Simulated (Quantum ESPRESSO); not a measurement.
**Electronic-structure run, with input and output: CdSe (part 4 of 4)**

The same run, continued: CdSe (P6₃mc, 4 atoms in the cell); Kohn-Sham DFT of a periodic cell, r2SCAN, SG15 PBE 1.2, no spin polarisation (Quantum ESPRESSO 7.5); cutoff 952.4 eV, 7×7×4 k-mesh, fermi-dirac of 0.05 eV. The structure derives from an entry of the Crystallography Open Database.

Geometry of the input (Å; fractional positions):
```
4.3000  0.0000  0.0000
-2.1500  3.7239  0.0000
0.0000  0.0000  7.0200
Cd 0.6667  0.3333  0.5000
Cd 0.3333  0.6667  0.0000
Se 0.6667  0.3333  0.8850
Se 0.3333  0.6667  0.3850
```

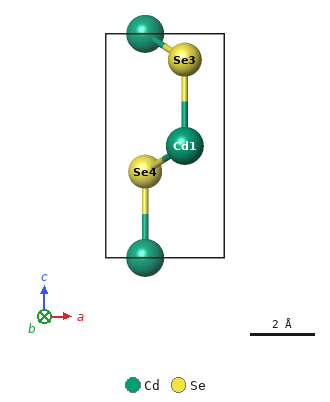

**Figure 1.** The input geometry (ball-and-stick view of the cell of the calculation, along the b axis; atoms are numbered from 1 in the order of the input).

### The program's output, continued
```
   -97.7332 -97.7332 -57.7020 -57.7019 -57.7017 -57.7017 -57.6919 -57.6919
    -5.7466  -5.7466  -1.1215  -1.1215  -1.1029  -1.1029  -0.9240  -0.9240
    -0.8472  -0.8472  -0.5813  -0.5813   2.7369   2.7369   5.5754   5.5754
     5.5986   5.5986  10.2775  10.2775  12.1305  12.1305  15.0370  15.0370
    15.5080  15.5081  17.5638  17.5638

          k = 0.4219-0.2436-0.1508 (  7506 PWs)   bands (ev):

   -97.7332 -97.7332 -57.7020 -57.7019 -57.7017 -57.7017 -57.6919 -57.6918
    -5.8013  -5.6987  -1.1534  -1.1453  -1.0635  -1.0515  -0.9471  -0.9174
    -0.8635  -0.8245  -0.6656  -0.4770   2.6245   3.0766   4.7364   5.2271
     5.9284   5.9578  10.0803  10.6336  12.4342  12.5481  14.4662  14.6079
    15.4107  16.8499  16.9672  18.7694

          k = 0.4219-0.0812 0.0000 (  7518 PWs)   bands (ev):

   -97.7332 -97.7332 -57.7019 -57.7019 -57.7018 -57.7017 -57.6920 -57.6918
    -5.8614  -5.6861  -1.1814  -1.1393  -1.0651  -1.0365  -0.9347  -0.9259
    -0.8875  -0.8580  -0.7727  -0.3924   2.8776   3.6241   4.2870   4.8134
     5.8665   5.9956  10.8292  11.3595  12.2106  13.1297  13.6441  14.9195
    15.0604  15.9195  17.1952  17.4938

          k = 0.4219-0.0812 0.1508 (  7510 PWs)   bands (ev):

   -97.7332 -97.7332 -57.7019 -57.7019 -57.7018 -57.7017 -57.6919 -57.6918
    -5.8327  -5.7085  -1.1632  -1.1367  -1.0786  -1.0620  -0.9469  -0.9332
    -0.8731  -0.8514  -0.7401  -0.4721   2.8707   3.4138   4.6951   4.9845
     5.6694   6.0880  10.5632  11.4032  12.3566  12.7922  13.7304  14.2650
    15.0713  16.0120  16.9976  17.7201

          k = 0.4219-0.0812-0.3015 (  7496 PWs)   bands (ev):

   -97.7332 -97.7332 -57.7019 -57.7019 -57.7017 -57.7017 -57.6919 -57.6919
    -5.7675  -5.7674  -1.1279  -1.1279  -1.1001  -1.1001  -0.9489  -0.9489
    -0.8579  -0.8579  -0.6249  -0.6249   3.0504   3.0504   5.2209   5.2209
     5.7036   5.7036  10.8526  10.8526  12.4470  12.4470  14.0449  14.0449
    15.1992  15.1992  17.5659  17.5659

          k = 0.4219-0.0812-0.1508 (  7510 PWs)   bands (ev):

   -97.7332 -97.7332 -57.7019 -57.7019 -57.7018 -57.7017 -57.6919 -57.6918
    -5.8327  -5.7085  -1.1632  -1.1367  -1.0786  -1.0620  -0.9469  -0.9332
    -0.8731  -0.8514  -0.7401  -0.4721   2.8707   3.4138   4.6951   4.9845
     5.6694   6.0880  10.5632  11.4032  12.3566  12.7922  13.7304  14.2650
    15.0713  16.0120  16.9976  17.7201

          k = 0.4219 0.0812 0.0000 (  7518 PWs)   bands (ev):

   -97.7332 -97.7332 -57.7019 -57.7019 -57.7018 -57.7017 -57.6920 -57.6918
    -5.8614  -5.6861  -1.1814  -1.1393  -1.0651  -1.0365  -0.9347  -0.9259
    -0.8875  -0.8580  -0.7727  -0.3924   2.8776   3.6241   4.2870   4.8134
     5.8665   5.9956  10.8292  11.3595  12.2106  13.1297  13.6441  14.9195
    15.0604  15.9195  17.1952  17.4938

          k = 0.4219 0.0812 0.1508 (  7510 PWs)   bands (ev):

   -97.7332 -97.7332 -57.7019 -57.7019 -57.7018 -57.7017 -57.6919 -57.6918
    -5.8327  -5.7085  -1.1632  -1.1367  -1.0786  -1.0620  -0.9469  -0.9332
    -0.8731  -0.8514  -0.7401  -0.4721   2.8707   3.4138   4.6951   4.9845
     5.6694   6.0880  10.5632  11.4032  12.3566  12.7922  13.7304  14.2650
    15.0713  16.0120  16.9976  17.7201

          k = 0.4219 0.0812-0.3015 (  7496 PWs)   bands (ev):

   -97.7332 -97.7332 -57.7019 -57.7019 -57.7017 -57.7017 -57.6919 -57.6919
    -5.7675  -5.7674  -1.1279  -1.1279  -1.1001  -1.1001  -0.9489  -0.9489
    -0.8579  -0.8579  -0.6249  -0.6249   3.0504   3.0504   5.2209   5.2209
     5.7036   5.7036  10.8526  10.8526  12.4470  12.4470  14.0449  14.0449
    15.1992  15.1992  17.5659  17.5659

          k = 0.4219 0.0812-0.1508 (  7510 PWs)   bands (ev):

   -97.7332 -97.7332 -57.7019 -57.7019 -57.7018 -57.7017 -57.6919 -57.6918
    -5.8327  -5.7085  -1.1632  -1.1367  -1.0786  -1.0620  -0.9469  -0.9332
    -0.8731  -0.8514  -0.7401  -0.4721   2.8707   3.4138   4.6951   4.9845
     5.6694   6.0880  10.5632  11.4032  12.3566  12.7922  13.7304  14.2650
    15.0713  16.0120  16.9976  17.7201

     the Fermi energy is     7.4717 ev

!    total energy              =    -659.74780246 Ry
     estimated scf accuracy    <          7.9E-09 Ry
     smearing contrib. (-TS)   =      -0.00000007 Ry
     internal energy E=F+TS    =    -659.74780239 Ry

     The total energy is F=E-TS. E is the sum of the following terms:
     one-electron contribution =    -438.79711591 Ry
     hartree contribution      =     223.98665115 Ry
     xc contribution           =     -63.92147051 Ry
     ewald contribution        =    -381.01586713 Ry

     convergence has been achieved in  10 iterations

     Forces acting on atoms (cartesian axes, Ry/au):

     atom    1 type  1   force =    -0.00000016   -0.00000005    0.01098307
     atom    2 type  1   force =     0.00000024    0.00000018    0.01096777
     atom    3 type  2   force =    -0.00000004   -0.00000009   -0.01097612
     atom    4 type  2   force =    -0.00000004   -0.00000004   -0.01097473

     Total force =     0.021951     Total SCF correction =     0.000047

     Computing stress (Cartesian axis) and pressure

          total   stress  (Ry/bohr**3)                   (kbar)     P=       17.07
   0.00016253  -0.00000000   0.00000000           23.91       -0.00        0.00
  -0.00000000   0.00016253   0.00000000           -0.00       23.91        0.00
   0.00000000   0.00000000   0.00002308            0.00        0.00        3.40

=------------------------------------------------------------------------------=
   JOB DONE.
=------------------------------------------------------------------------------=
```

### Results in brief

```json
{"quantity": "outcome", "value": "converged"}
{"quantity": "space group (tolerance 0.01 Å)", "value": "P6₃mc (186)"}
{"quantity": "electrons treated", "value": "52"}
{"quantity": "free energy", "value": "−8976.3261 eV"}
{"quantity": "Fermi energy of the self-consistent step", "value": "7.472 eV"}
{"quantity": "gap on the k-point mesh", "value": "1.00 eV"}
{"quantity": "gap on the band path", "value": "1.00 eV"}
{"quantity": "pressure", "value": "1.71 GPa"}
{"quantity": "largest force (length of the vector)", "value": "0.282 eV/Å"}
{"quantity": "hardware", "value": "4 threads of Intel Xeon (Granite Rapids), 32 GiB of memory available, shared host"}
{"quantity": "wall time", "value": "5.1 min (CPU time 20 min)"}
{"quantity": "peak memory", "value": "0.96 GiB"}
```

### Remarks

Further notes kept with the run: potentials made for another functional. Points of doubt noted for this run: potentials made for another functional.
